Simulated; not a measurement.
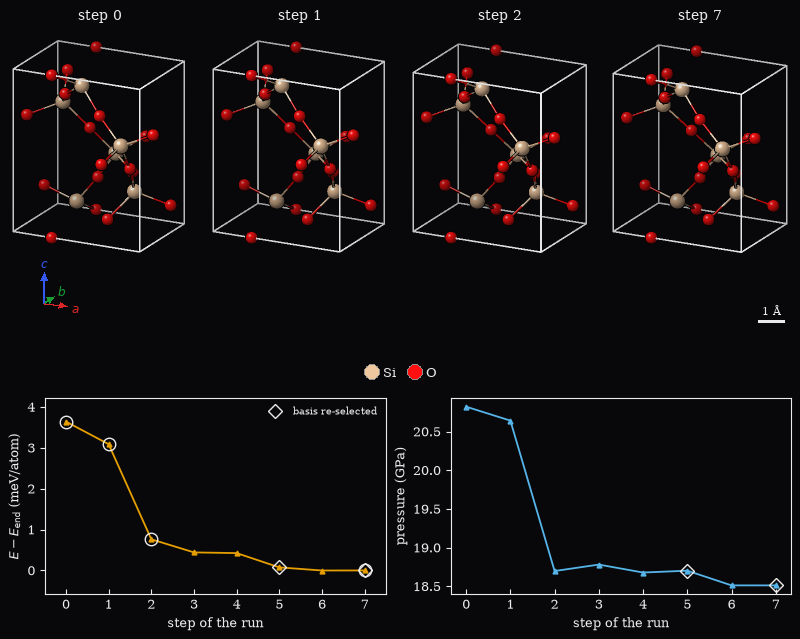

Frames of a relaxation of crystalline SiO$_{2}$ (set up in P6_522), marked on the history of the run. Style: ball-and-stick. Shown: the cell of the calculation, slightly off an axis.

Case: volume × 0.88, shape and atoms relaxed.

Computed with an electronic-structure code, DFT LDA, scalar-relativistic, plane waves, PAW. Set-up: plane-wave cutoff 420 eV; k-point mesh 6 × 6 × 4; occupations gaussian; smearing width 0.02 eV; no spin polarisation; cell relaxed at fixed volume; force threshold 0.01 eV/Å; at most 30 steps.

Q: What happens along the run?

A: After 5 accepted moves (7 points after the start) the energy has fallen by 3.6 meV per atom. The largest force component goes from 0.25 to 0.0016 eV/Å. Pressure: 20.82 GPa at the start and 18.51 GPa at the end. At 2 points the geometry stayed and the basis and grid were re-selected for the new cell (energy shift of 0.3 meV per atom at most each time). The largest moves relative to the cell, 0.050 Å, are those of O atoms. Largest moves by element: O 0.050 Å, Si 0.025 Å. The drawn cell changes at constant volume: a = b 7.052 → 7.153 Å (+1.4 %), c 6.550 → 6.367 Å (−2.8 %). Among the contacts that change: O–Si 1.545 → 1.553 Å. Among the angles between lasting bonds that change: O–Si–O 113.2° → 116.1°, Si–O–Si 173.0° → 170.1°, O–Si–O 102.8° → 100.6°. The space group stays P6_522 (No. 179). Energy changes below include the shifts from bases selected anew. From step 0 to 1: energy −0.6 meV per atom. From step 1 to 2: O atoms move most (0.04 Å), energy −2.3 meV per atom. From step 2 to 7: O atoms move most (0.02 Å), energy −0.8 meV per atom.

The LDA fixed-volume relaxation behind this (18 atoms in its input) took 2.3 min on 4 threads of Intel Xeon at 2.5 GHz (Skylake/Cascade Lake), with a peak memory of 0.85 GiB. Command: `dft run input.yaml --threads 4 --pin off --max-ram 10240MiB --backend cpu --events-out ev --progress --plain --runs-dir out`. The host was shared with other jobs. The program was a development build.
